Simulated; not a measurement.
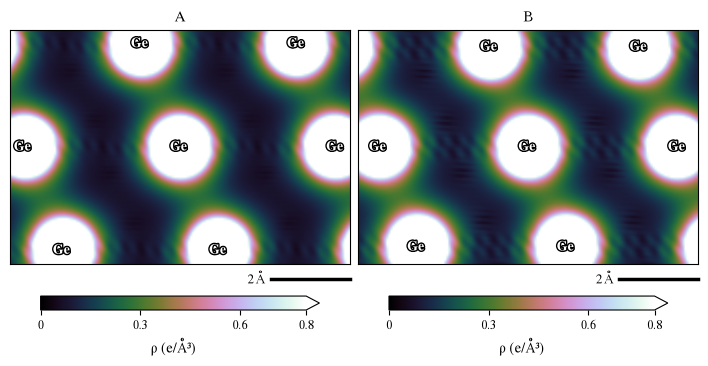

Ge. The valence pseudo-density of two cells that differ in size and shape, on the (11̄0) plane of each (indices in the axes of the calculation cell), at one length scale and on one colour scale: A has 19.1 Å³ an atom and B 16.9.

Space group I4₁/amd; a cell that goes back to a database of computed crystals (as listed there, or changed since), not necessarily the ambient phase.

These are results of DFT r2SCAN, scalar-relativistic, plane waves, PAW, not measurements.

The larger cell:

```
CELL_PARAMETERS angstrom
-2.61311 2.61311 1.39741
2.61311 -2.61311 1.39741
2.61311 2.61311 -1.39741
ATOMIC_POSITIONS crystal
Ge 0.25000 0.75000 0.50000
Ge 0.50000 0.50000 0.00000
```

The smaller cell: a = 3.783 Å, b = 3.783 Å, c = 3.783 Å, α = 97.38°, β = 97.38°, γ = 138.01°.

What changes from the larger cell to the smaller?

From the larger cell to the smaller, one Ge–Ge contact goes from 2.79 to 2.71 Å, and the density at its midpoint from 0.26 to 0.31 e/Å³; the pressure goes from −1.6 to 10 GPa.

Time and hardware: two timed runs behind this (r2SCAN single point; inputs of 2 atoms) took 26 s of wall time each, on one thread of Intel Xeon 6975P-C (Granite Rapids). The hosts were shared with other jobs. The program was a development build.
